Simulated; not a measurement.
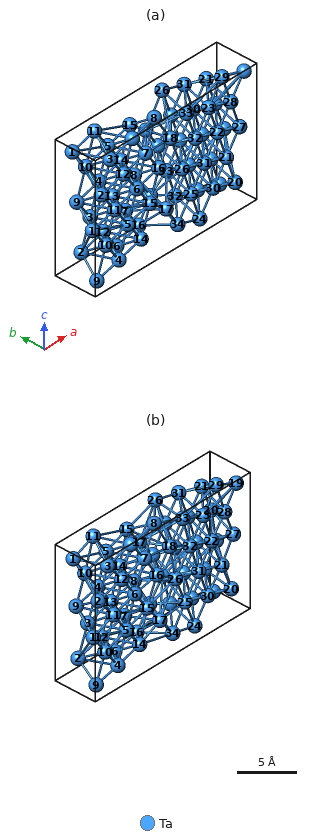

The structure of an interface cell of composition Ta before (top) and after (bottom) a relaxation, at one scale.

A ball-and-stick model of the conventional cell (2 times the calculation's cell) (origin shifted), seen from a free direction. Lengths and directions refer to the drawn axes.

Case: symmetric tilt boundary Sigma 9 (2 2 1), mirror on the next plane, shift [0.5, 0].

Computed with DFT PBE, scalar-relativistic, plane waves, PAW.

Input
```yaml
crystal:
  lattice:
    - [4.6934773201, 0.0, 0.0]
    - [-2.3467386601, 7.0402159802, 0.0]
    - [0.0, 0.0, 20.2127378425]
  atoms:
    - { symbol: Ta, position: [0.2222222222, 0.4444444444, 0.0271465725] }
    - { symbol: Ta, position: [0.4444444444, 0.8888888889, 0.0818775655] }
    - { symbol: Ta, position: [0.6666666667, 0.3333333333, 0.1366085585] }
    - { symbol: Ta, position: [0.8888888889, 0.7777777778, 0.1913395515] }
    - { symbol: Ta, position: [0.1111111111, 0.2222222222, 0.2460705446] }
    - { symbol: Ta, position: [0.3333333333, 0.6666666667, 0.3008015376] }
    - { symbol: Ta, position: [0.5555555556, 0.1111111111, 0.3555325306] }
    - { symbol: Ta, position: [0.7777777778, 0.5555555556, 0.4102635236] }
    - { symbol: Ta, position: [0.8333333333, 0.6666666667, 0.054512069] }
    - { symbol: Ta, position: [0.0555555556, 0.1111111111, 0.109243062] }
    - { symbol: Ta, position: [0.2777777778, 0.5555555556, 0.163974055] }
    - { symbol: Ta, position: [0.5, 0.0, 0.218705048] }
    - { symbol: Ta, position: [0.7222222222, 0.4444444444, 0.2734360411] }
    - { symbol: Ta, position: [0.9444444444, 0.8888888889, 0.3281670341] }
    - { symbol: Ta, position: [0.1666666667, 0.3333333333, 0.3828980271] }
    - { symbol: Ta, position: [0.3888888889, 0.7777777778, 0.4376290201] }
    - { symbol: Ta, position: [0.0555555556, 0.1111111111, 0.4826067203] }
    - { symbol: Ta, position: [0.5555555556, 0.1111111111, 0.5099722168] }
    - { symbol: Ta, position: [0.7222222222, 0.4444444444, 0.9654323645] }
    - { symbol: Ta, position: [0.9444444444, 0.8888888889, 0.9107013715] }
    - { symbol: Ta, position: [0.1666666667, 0.3333333333, 0.8559703785] }
    - { symbol: Ta, position: [0.3888888889, 0.7777777778, 0.8012393855] }
    - { symbol: Ta, position: [0.6111111111, 0.2222222222, 0.7465083925] }
    - { symbol: Ta, position: [0.8333333333, 0.6666666667, 0.6917773995] }
    - { symbol: Ta, position: [0.0555555556, 0.1111111111, 0.6370464065] }
    - { symbol: Ta, position: [0.2777777778, 0.5555555556, 0.5823154135] }
    - { symbol: Ta, position: [0.3333333333, 0.6666666667, 0.938066868] }
    - { symbol: Ta, position: [0.5555555556, 0.1111111111, 0.883335875] }
    - { symbol: Ta, position: [0.7777777778, 0.5555555556, 0.828604882] }
    - { symbol: Ta, position: [0.0, 0.0, 0.773873889] }
    - { symbol: Ta, position: [0.2222222222, 0.4444444444, 0.719142896] }
    - { symbol: Ta, position: [0.4444444444, 0.8888888889, 0.664411903] }
    - { symbol: Ta, position: [0.6666666667, 0.3333333333, 0.60968091] }
    - { symbol: Ta, position: [0.8888888889, 0.7777777778, 0.554949917] }
basis:
  ecutwfc: 420
kpoints:
  mp_grid: { grid: [8, 8, 2] }
hamiltonian:
  xc: pbe
scf:
  occupations: { method: gaussian, width: 0.1 }
output:
  forces: true
  stress: true
  eigenvalues: true
  populations: true
  write_density: true
  write_potential: true
  elf: true
  volumetric_format: npy
relax:
  adjacent_minimum: "off"
  f_tol: 0.02
  max_steps: 60
  cell: { fix: [a, b, alpha, beta, gamma], stress_tol: 0.1 }
```

Command:
```bash
dft run input.yaml --threads 4 --pin off --max-ram 11264MiB --backend cpu --events-out ev --progress --plain --runs-dir out
```

### What changed between the two?

The run was cut off at its time limit before the relaxation converged, so the last structure is only a point on the way. The largest moves relative to the cell, 0.45 Å, are those of Ta17 and Ta18. Ta17 goes along [−1 0 −1]. Cell: a 20.213 → 19.371 Å (−4.2 %), b unchanged at 4.693 Å, c unchanged at 14.080 Å. Volume −4.2 %. Near-neighbour distances that change, for instance: Ta14–Ta17 3.492 → 2.822 Å, Ta8–Ta26 4.195 → 3.551 Å, Ta2–Ta20 4.181 → 3.577 Å, Ta15–Ta26 4.324 → 3.785 Å. New near contacts form: Ta14–Ta17 (3.49 → 2.82 Å), Ta18–Ta32 (3.49 → 2.82 Å). After 3 geometry steps the energy has fallen by 4.417 eV per cell of the calculation. Largest force component: 3.3 eV/Å at the start, 0.6 eV/Å at the end. The pressure goes from −1.70 to 1.39 GPa. Cost: 13 min on 4 threads of Intel(R) Xeon(R) 6975P-C (Granite Rapids), with other jobs on the host, peak memory 6.6 GiB.
